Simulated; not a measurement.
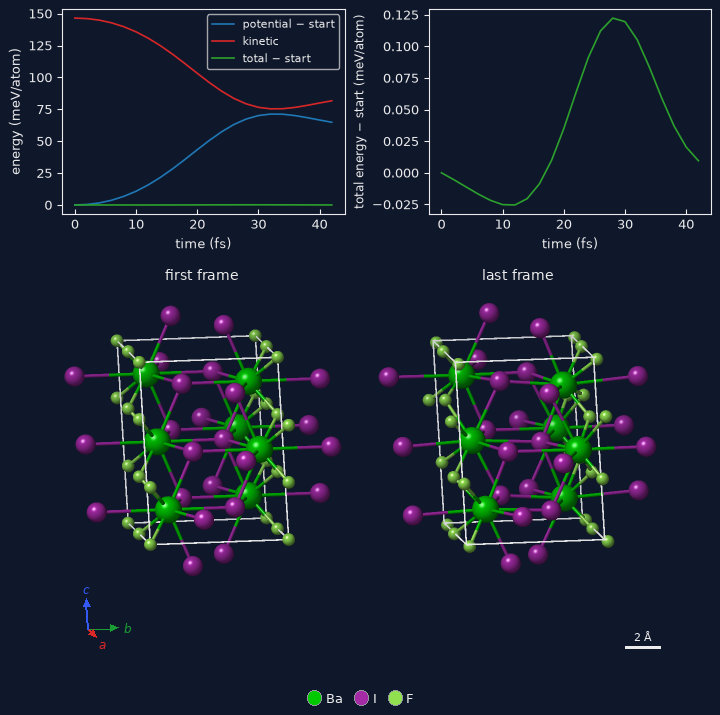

A Born-Oppenheimer molecular dynamics run of an 18-atom cell of BaIF (set up in P4/nmm), 42 fs long. A ball-and-stick model of the simulation cell, seen slightly off an axis. Bonds to atoms that aren't drawn are left out.

These are results of an electronic-structure code, DFT PBEsol, scalar-relativistic, plane waves, PAW, not measurements. Set-up: plane-wave cutoff 420 eV; k-point mesh 2 × 1 × 2; Fermi-Dirac smearing 0.103 eV; volume 1.04 times that of the reference cell; constant energy (NVE); velocities drawn for 1200 K; time step 2 fs.

### Is this trajectory numerically sound?

The total energy stays between −0.025 and 0.12 meV per atom of its start. A straight-line fit has a slope that amounts to +0.1 meV per atom over 42 fs (under 0.1 % of the mean kinetic energy), and the ripple about it is 0.1 % of the kinetic energy's fluctuation. With a drift under 2 % and a ripple under 7 %, the integration is accurate. Over the second half the temperature averages 664 K (spread ±50 K). The potential energy in the second half lies on average 65.5 meV per atom above the first frame. The mean pressure there is −0.5 GPa.

Run time: the PBEsol dynamics run behind this (18 atoms in its input) took 2.6 min of wall time on 4 threads of Arm Neoverse N1, with a peak memory of 1.1 GiB. Launch command: `dft run input.yaml --threads 4 --pin off --max-ram 5120MiB --backend cpu --events-out ev --progress --plain --runs-dir out`. The host was shared, so the time is rough. The program was a development build.
